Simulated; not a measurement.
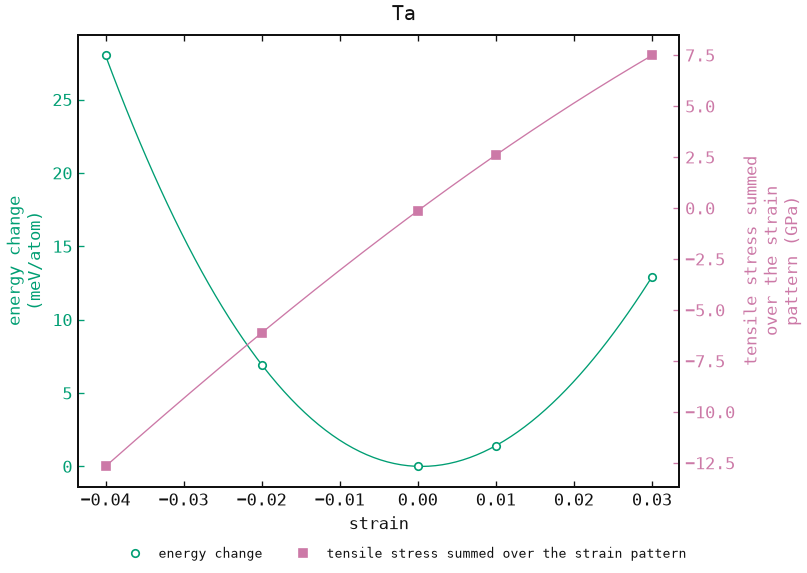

The plot gives the computed energy change and tensile stress summed over the strain pattern against strain for Ta, space group Im-3m (No. 229).

The given structure:
```
CELL_PARAMETERS angstrom
-1.65229 1.65229 1.65229
1.65229 -1.65229 1.65229
1.65229 1.65229 -1.65229
ATOMIC_POSITIONS crystal
Ta 0.00000 0.00000 0.00000
```

Calculation: homogeneous strain of a crystal along one Voigt pattern with engineering shear, fractional coordinates fixed, by plane-wave density functional theory with PAW datasets, free energies less that of the undisturbed cell; scalar-relativistic. Level: r2SCAN, no spin polarisation.

| setting | value |
| --- | --- |
| wave cutoff | 500 eV |
| k mesh | 26×26×26 |
| occupations | Gaussian |
| smearing width | 0.15 eV |
| k shift | (0, 0, 0) (mesh steps) |
| start | relaxed |
| strain pattern | (0, 1, 0, 0, 0, 0) (xx yy zz yz xz xy with engineering shear) |

> Is the given structure stable along this path?

Yes: the energy rises on both sides of the starting structure, which is therefore a minimum along this path.

> Read off the course of the tensile stress summed over the strain pattern.

It rises from −12.7 GPa at strain −0.04 to 7.5 GPa at 0.03, and changes sign near 0.00.

Timing: 5 of the runs behind this (r2SCAN single point) needed 7.3 to 19 s of wall time each (median 18 s), on one thread of Intel Xeon Platinum 8488C (Sapphire Rapids). Launch command: `dft run input.yaml --threads 1 --pin off --max-ram 2560MiB --backend cpu --events-out ev --progress --plain --runs-dir out`. The hosts were shared, so the times are rough. The program was a development build.
